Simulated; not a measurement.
# Geometry relaxation, with input and output: MnB$_{23}$N$_{24}$ (part 4 of 4)

MnB$_{23}$N$_{24}$ (defect cell, 48 atoms in the cell); DFT PBE, scalar-relativistic, plane waves, PAW, spin-polarised; cutoff 420 eV, 2×2×2 k-mesh, Gaussian smearing of 0.01 eV, collinear spins. The structure derives from a Materials Project entry. It belongs to a series of runs on one base structure; here: Mn on a B site (c), charge +0, atoms relaxed at the host's cell.

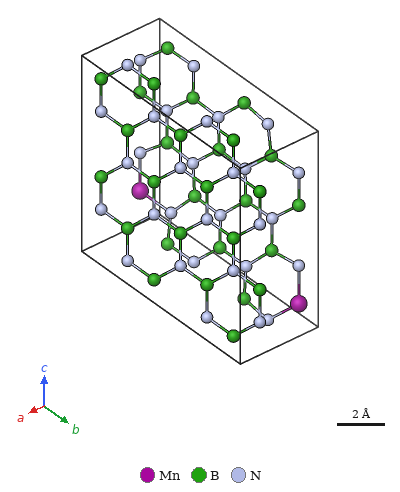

**Figure 1.** The geometry at step 5 of the log (ball-and-stick view of the cell of the calculation, seen slightly off an axis).

### Input file
```yaml
crystal:
  lattice:
    - [0.0, 0.0, 8.3431635353]
    - [7.5365434309, -4.3512253786, 0.0]
    - [0.0, 8.7024507571, 0.0]
  atoms:
    - { symbol: Mn, position: [0.25, 0.0, 0.1666666667], spin: 4.0 }
    - { symbol: B, position: [0.25, 0.5, 0.1666666667] }
    - { symbol: B, position: [0.25, 0.3333333333, 0.3333333333] }
    - { symbol: B, position: [0.25, 0.1666666667, 0.5] }
    - { symbol: B, position: [0.25, 0.0, 0.6666666667] }
    - { symbol: B, position: [0.25, 0.8333333333, 0.3333333333] }
    - { symbol: B, position: [0.25, 0.6666666667, 0.5] }
    - { symbol: B, position: [0.25, 0.5, 0.6666666667] }
    - { symbol: B, position: [0.25, 0.3333333333, 0.8333333333] }
    - { symbol: B, position: [0.25, 0.1666666667, 0.0] }
    - { symbol: B, position: [0.25, 0.8333333333, 0.8333333333] }
    - { symbol: B, position: [0.25, 0.6666666667, 0.0] }
    - { symbol: B, position: [0.75, 0.1666666667, 0.1666666667] }
    - { symbol: B, position: [0.75, 0.6666666667, 0.1666666667] }
    - { symbol: B, position: [0.75, 0.5, 0.3333333333] }
    - { symbol: B, position: [0.75, 0.3333333333, 0.5] }
    - { symbol: B, position: [0.75, 0.1666666667, 0.6666666667] }
    - { symbol: B, position: [0.75, 0.0, 0.3333333333] }
    - { symbol: B, position: [0.75, 0.8333333333, 0.5] }
    - { symbol: B, position: [0.75, 0.6666666667, 0.6666666667] }
    - { symbol: B, position: [0.75, 0.5, 0.8333333333] }
    - { symbol: B, position: [0.75, 0.3333333333, 0.0] }
    - { symbol: B, position: [0.75, 0.0, 0.8333333333] }
    - { symbol: B, position: [0.75, 0.8333333333, 1.0] }
    - { symbol: "N", position: [0.75, 0.0, 0.1666666667] }
    - { symbol: "N", position: [0.75, 0.5, 0.1666666667] }
    - { symbol: "N", position: [0.75, 0.3333333333, 0.3333333333] }
    - { symbol: "N", position: [0.75, 0.1666666667, 0.5] }
    - { symbol: "N", position: [0.75, 0.0, 0.6666666667] }
    - { symbol: "N", position: [0.75, 0.8333333333, 0.3333333333] }
    - { symbol: "N", position: [0.75, 0.6666666667, 0.5] }
    - { symbol: "N", position: [0.75, 0.5, 0.6666666667] }
    - { symbol: "N", position: [0.75, 0.3333333333, 0.8333333333] }
    - { symbol: "N", position: [0.75, 0.1666666667, 0.0] }
    - { symbol: "N", position: [0.75, 0.8333333333, 0.8333333333] }
    - { symbol: "N", position: [0.75, 0.6666666667, 0.0] }
    - { symbol: "N", position: [0.25, 0.1666666667, 0.1666666667] }
    - { symbol: "N", position: [0.25, 0.6666666667, 0.1666666667] }
    - { symbol: "N", position: [0.25, 0.5, 0.3333333333] }
    - { symbol: "N", position: [0.25, 0.3333333333, 0.5] }
    - { symbol: "N", position: [0.25, 0.1666666667, 0.6666666667] }
    - { symbol: "N", position: [0.25, 0.0, 0.3333333333] }
    - { symbol: "N", position: [0.25, 0.8333333333, 0.5] }
    - { symbol: "N", position: [0.25, 0.6666666667, 0.6666666667] }
    - { symbol: "N", position: [0.25, 0.5, 0.8333333333] }
    - { symbol: "N", position: [0.25, 0.3333333333, 0.0] }
    - { symbol: "N", position: [0.25, 0.0, 0.8333333333] }
    - { symbol: "N", position: [0.25, 0.8333333333, 1.0] }
  host:
    lattice:
      - [2.5121811436, 0.0, 0.0]
      - [-1.2560905718, 2.1756126893, 0.0]
      - [0.0, 0.0, 8.3431635353]
    atoms:
      - { symbol: B, position: [0.3333333333, 0.6666666667, 0.25] }
      - { symbol: B, position: [0.6666666667, 0.3333333333, 0.75] }
      - { symbol: "N", position: [0.3333333333, 0.6666666667, 0.75] }
      - { symbol: "N", position: [0.6666666667, 0.3333333333, 0.25] }
basis:
  ecutwfc: 420
  xc_grid: 2
kpoints:
  mp_grid: { grid: [2, 2, 2], shift: [0.0, 0.0, 0.0] }
hamiltonian:
  xc: pbe
scf:
  occupations: { method: gaussian, width: 0.01 }
output:
  forces: true
  stress: false
  eigenvalues: true
  populations: true
  charged_corrections:
    defect_position: [0.25, 0.0, 0.16666667]
    epsilon: [[5.4678, 0.0, 0.0], [0.0, 5.4678, 0.0], [0.0, 0.0, 2.1413]]
  write_density: true
  write_potential: true
  elf: true
  volumetric_format: npy
magnetization:
  spin_polarized: true
relax:
  adjacent_minimum: "off"
  f_tol: 0.025
  max_steps: 45
```

Command:
```bash
dft run input.yaml --threads 4 --pin off --max-ram 10240MiB --backend cpu --events-out ev --progress --plain --runs-dir out
```

### Key numbers

```json
{"quantity": "outcome", "value": "converged"}
{"quantity": "electrons treated", "value": "204"}
{"quantity": "free energy", "value": "−16753.8714 eV"}
{"quantity": "Fermi energy", "value": "5.396 eV"}
{"quantity": "gap on the k-point mesh", "value": "0.49 eV"}
{"quantity": "net moment of the cell", "value": "2.00 μB"}
{"quantity": "integrated absolute moment", "value": "2.35 μB"}
{"quantity": "final volume", "value": "547.20 Å³"}
{"quantity": "largest force (length of the vector) at the end", "value": "0.013 eV/Å"}
{"quantity": "hardware", "value": "4 threads of Intel Xeon (Granite Rapids), 64 GiB of memory available, shared host"}
{"quantity": "wall time", "value": "49 s (CPU time 3.1 min)"}
{"quantity": "peak memory", "value": "2.1 GiB"}
```

### Notes

Semilocal DFT without U tends to delocalise the d electrons of such compounds and to underestimate the gap.
